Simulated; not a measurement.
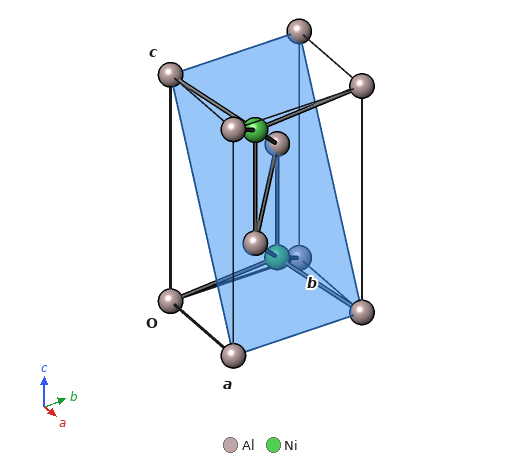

For Al3Ni2, the geometry relaxed at fixed volume with the program, DFT PBE, scalar-relativistic, plane waves, PAW: every member of one family of equally spaced planes, hx + ky + lz = a whole number, that cuts the unit cell is shaded (one member passes through the origin O, touching the cell only at an edge or corner). Symmetry computed with spglib at a tolerance of 0.002 Å; standard conventional cell.

a = 4.001 Å, b = 4.001 Å, c = 4.859 Å, α = 90.00°, β = 90.00°, γ = 120.00°.

Question: What are the Miller indices?

Answer: (1 0 1), in four indices (1 0 −1 1); the opposite sign names the same planes. The member next to the origin meets the axes a at 1, b never, c at 1.

Question: What is the spacing?

Answer: d = 2.821 Å.

Question: Which atoms of the cell lie in these planes (within 0.03 Å)?

Answer: 1 of the 3 Al.

The PBE fixed-volume relaxation behind this (5 atoms in its input) took 54 s of wall time on one thread of Arm Neoverse V1. The host was shared, so the time is rough. The program was a development build.
